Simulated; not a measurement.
# Run report: InSe, geometry relaxation (part 3 of 3)

Continued. System: InSe (R3m, 4 atoms in the cell). Method: DFT, LDA, dispersion d3bj, paw_fr, spin-orbit coupling; cutoff 420 eV, 7×7×7 k-mesh, Fermi–Dirac smearing of 0.02 eV. The structure derives from an entry of the Crystallography Open Database. The run did not end well.

Geometry of the input (Å; fractional positions):
```
2.0000  1.1547  8.4400
-2.0000  1.1547  8.4400
0.0000  -2.3094  8.4400
In 0.0000  0.0000  0.0000
In 0.1114  0.1114  0.1114
Se 0.6165  0.6165  0.6165
Se 0.8281  0.8281  0.8281
```

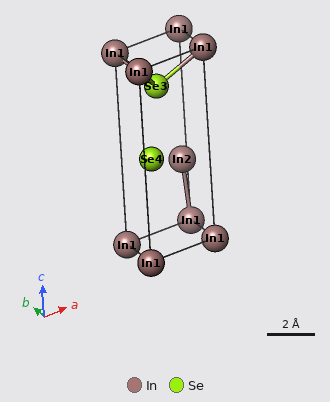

*The geometry at step 6 of the log (ball-and-stick view of the reduced cell, seen slightly off an axis; atoms are numbered from 1 in the order of the input).*

### Trajectory as extended XYZ, continued
```
4
Lattice="1.9606 1.1320 7.8693 -1.9606 1.1320 7.8693 0.0000 -2.2639 7.8693" Properties=species:S:1:pos:R:3:forces:R:3 step=6 energy=-21688.06455 pressure_GPa=0.01
In    0.0000    0.0000   -0.0386    0.0000   0.0000   0.0035
In    0.0000    0.0000    2.6699    0.0000   0.0000  -0.0044
Se    0.0000    0.0000   14.4188    0.0000   0.0000  -0.0059
Se    0.0000    0.0000   19.6840    0.0000   0.0000   0.0068
```

### Outcome

| quantity | value |
| --- | --- |
| outcome | stopped at the time limit |
| space group (tolerance 0.01 Å) | R3m (160) |
| final cell | a = 8.189 Å, b = 8.189 Å, c = 8.189 Å, α = 27.71°, β = 27.71°, γ = 27.71° |
| wall time | 7.2 min |
| peak memory | 0.94 GiB |

### Diagnosis

Settings noted for this run: hamiltonian.pseudopotentials = {"kind": "paw_fr"}, magnetization = {"noncollinear": true, "spin_orbit": true}, hamiltonian.dispersion = "d3bj". The run was cut off by its time limit, so the output is incomplete. Notes on the run: cancelled by the caller after 2 completed SCF iterations; the dispersion correction has no parameters fitted for this combination and takes those fitted for PBE.

Hardware: one thread of Arm Neoverse V2. The host was shared, and the program was a development build.
